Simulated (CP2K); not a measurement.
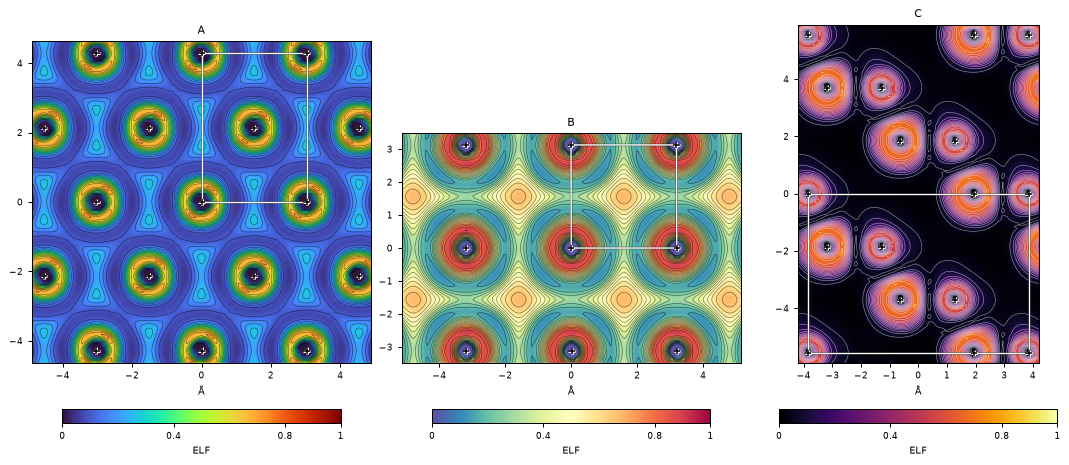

The electron localisation function of 3 systems, each on a plane through atoms (crosses mark nuclei in the plane).

The calculation used Kohn-Sham DFT of a periodic cell, PBEsol, GTH-PBE with UZH-TZVP basis (CP2K 2026.2).

System 1: CoO, the (110) plane of the conventional cell. Space group R3m; a cell that goes back to a database of computed crystals (as listed there, or changed since), not necessarily the ambient phase; computed pressure about −5 GPa in this cell; spin-polarised.

```
CELL_PARAMETERS angstrom
0.00000 1.85811 -2.61072
-1.62280 0.90503 2.61072
6.24577 3.66817 2.61072
ATOMIC_POSITIONS crystal
Co 0.66667 0.33333 0.33231
Co 0.33333 0.66667 0.66564
Co 0.00000 0.00000 0.99898
O 0.66667 0.33333 0.08435
O 0.33333 0.66667 0.41769
O 0.00000 0.00000 0.75102
```

System 2: V, the (101) plane of the conventional cell. Space group Im-3m; computed pressure about −11 GPa in this cell; spin-polarised, but the moments vanished.

```xyz
2
Lattice="1.7486 -1.2365 -2.1416 1.7486 2.4729 0.0000 1.7486 -1.2365 2.1416" Properties=species:S:1:pos:R:3 pbc="T T T"
V     0.0000    0.0000    0.0000
V     2.6229    0.0000    0.0000
```

System 3: Hf, the (100) plane of the standardised cell. Space group P-1; changed on purpose from its base cell (cell strained at random at fixed volume).

```
CELL_PARAMETERS angstrom
3.00393 3.52880 2.58950
0.00854 1.87713 -2.58950
-3.12631 0.00000 0.00000
ATOMIC_POSITIONS crystal
Hf 0.00000 0.50000 0.50000
Hf 0.50000 0.00000 0.50000
```

Question: Which map belongs to which system?

Answer: Panel A is system 2, V: the plane holds V. V–V (2.62 Å): the ELF is about 0.10 at the midpoint. Panel B is system 3, Hf: the plane holds Hf. Hf–Hf (3.13 Å): the ELF is about 0.30 at the midpoint: no shared electron pair shows on this line. Panel C is system 1, CoO: the plane holds Co and O. Co–O (1.91 Å): the ELF peaks at about 0.70 in the valence shell of O, 0.5 Å from its nucleus, and is about 0.05 at the midpoint.

Timing: 3 timed runs behind this took 84 s to 5.3 min of wall time each, on one thread of Arm Neoverse V1 or Arm Neoverse V2. Launch command of the longest: `OMP_NUM_THREADS=1 cp2k.psmp -i v_scf.inp -o v_scf.out`. The hosts were shared, so the times are rough.
